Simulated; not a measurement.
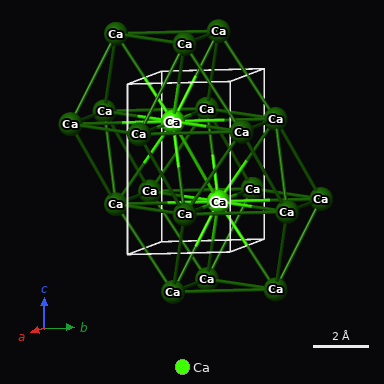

Ball-and-stick drawing of the structure, looking slightly off an axis. Atoms at the boundary of the simulation cell (the box) are drawn once for each face, edge or corner they touch. Every bond is drawn to its end, so some atoms lie outside the box, in fainter colours.

Full input:
```yaml
crystal:
  lattice:
    - [3.8536567503, 0.0, 0.0]
    - [-1.9268283752, 3.3373646432, 0.0]
    - [0.0, 0.0, 6.3401854503]
  atoms:
    - { symbol: Ca, position: [0.3333333333, 0.6666666667, 0.25] }
    - { symbol: Ca, position: [0.6666666667, 0.3333333333, 0.75] }
basis:
  ecutwfc: 420
kpoints:
  mp_grid: { grid: [12, 12, 8] }
  band_path:
    path:
      - [[0.0, 0.0, 0.0], [0.5, 0.0, 0.0], [0.33333333, 0.33333333, 0.0], [0.0, 0.0, 0.0], [0.0, 0.0, 0.5], [0.5, 0.0, 0.5], [0.33333333, 0.33333333, 0.5], [0.0, 0.0, 0.5]]
      - [[0.5, 0.0, 0.5], [0.5, 0.0, 0.0]]
      - [[0.33333333, 0.33333333, 0.5], [0.33333333, 0.33333333, 0.0]]
    npoints: 14
hamiltonian:
  xc: pbesol
scf:
  occupations: { method: gaussian, width: 0.1 }
  n_extra_bands: 6
output:
  forces: true
  stress: true
  eigenvalues: true
  populations: true
  dos: { projected: true, de: 0.02, nscf_kmesh: { grid: [18, 18, 12] } }
  bader: true
  write_density: true
  write_potential: true
  elf: true
  volumetric_format: npy
```
Run as:
```sh
dft run input.yaml --threads 1 --pin off --max-ram 2560MiB --backend cpu --events-out ev --progress --plain --runs-dir out
```

Computational set-up: DFT PBEsol, scalar-relativistic, plane waves, PAW, an energy cutoff of 420 eV, a 12×12×8 k-point mesh, Gaussian smearing of 0.1 eV, no spin polarisation.

Is it conducting or gapped at this level?

Answer. No gap: in this calculation bands cross the Fermi level.

How far is the cell from zero pressure?

Answer. The computed pressure is 0.0 GPa, close to zero.

The cell started as a measured structure from the Crystallography Open Database. Earlier steps of the study, as a rule a relaxation of our own, may have changed the cell and positions, so they can lie some per cent off the listed ones. It was run through an electronic-structure code as a DFT input.

Time and hardware: the PBEsol single point behind this (2 atoms in its input) took 22 s of wall time on one thread of Arm Neoverse V2, with a peak memory of 0.43 GiB. The host was shared, and the program was a development build.
